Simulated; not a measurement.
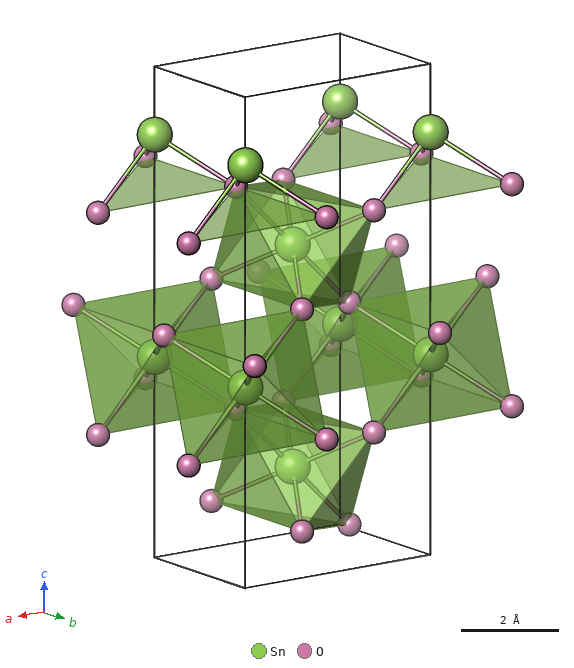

An orthographic polyhedral view of the structure, from a general direction. Thin lines show the conventional unit cell, with boundary atoms drawn in all their periodic places. A few atoms beyond the faces are included. Cell: a = 4.760 Å, b = 3.201 Å, c = 10.520 Å, α = 90.00°, β = 90.00°, γ = 90.00°.

- The formula is SnO2.
- The symmetry is that of Pm (No. 6), on a primitive monoclinic lattice.
- With Z = 4, the cell contains 4 Sn, 8 O.
- Within bonding distance, the neighbour counts come to Sn 3 to 6 (mean 5.2) and O 1 to 3 (mean 2.6).
- The contacts within bonding distance build SnO2 layers parallel to (001).

Its origin is a structure listed in the Materials Project. The crystal was then opened or pressed together across a cut. An electronic-structure calculation with the program was run on it.

At this level of theory the run's own cell isn't at rest (forces up to 4.3 eV/Å), so its distances can differ from those at equilibrium, the more so the softer the solid.

Cost: the r2SCAN single point behind this (12 atoms in its input) needed 32 s of wall time on 2 threads of Intel Xeon 6975P-C (Granite Rapids), with a peak memory of 0.95 GiB. The host was shared, and the program was a development build.
